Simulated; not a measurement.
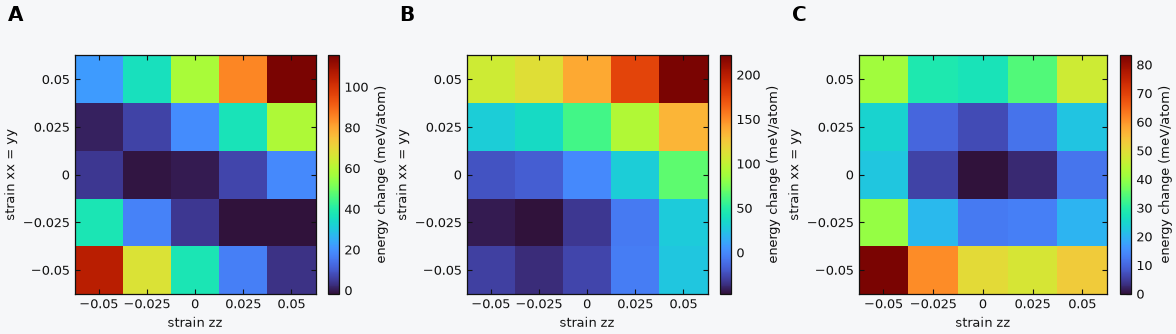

Each panel shows the map of the energy change over strain zz and strain xx = yy for one of these solids: CsPbCl₃, Pm-3m (No. 221), 35.2 Å³/atom; MgPd, Pm-3m (No. 221), 15.8 Å³/atom; Sb, Pm-3m (No. 221), 31.6 Å³/atom.

Calculation: biaxial strain in the xy plane and strain along z of a crystal, fractional coordinates fixed, by plane-wave density functional theory with PAW datasets, free energies less that of the undisturbed cell, pressure positive in compression. Level: PBEsol, no spin polarisation.

### Which panel belongs to which solid?

A is MgPd (energy change from −2 meV/atom to 115 meV/atom); B is Sb (energy change from −46 meV/atom to 222 meV/atom); C is CsPbCl₃ (energy change from 0.00 meV/atom to 83.22 meV/atom).

For CsPbCl₃, limits of the calculation: reference crystal is not relaxed.

For MgPd, limits of the calculation: reference crystal is not relaxed.

For Sb, limits of the calculation: reference crystal is not relaxed.

Cost: 75 of the runs behind this (PBEsol single point) took 3.4 to 21 s of wall time each (median 8.8 s), on one thread of Arm Neoverse V1 or Arm Neoverse V2. The hosts were shared, and the program was a development build.
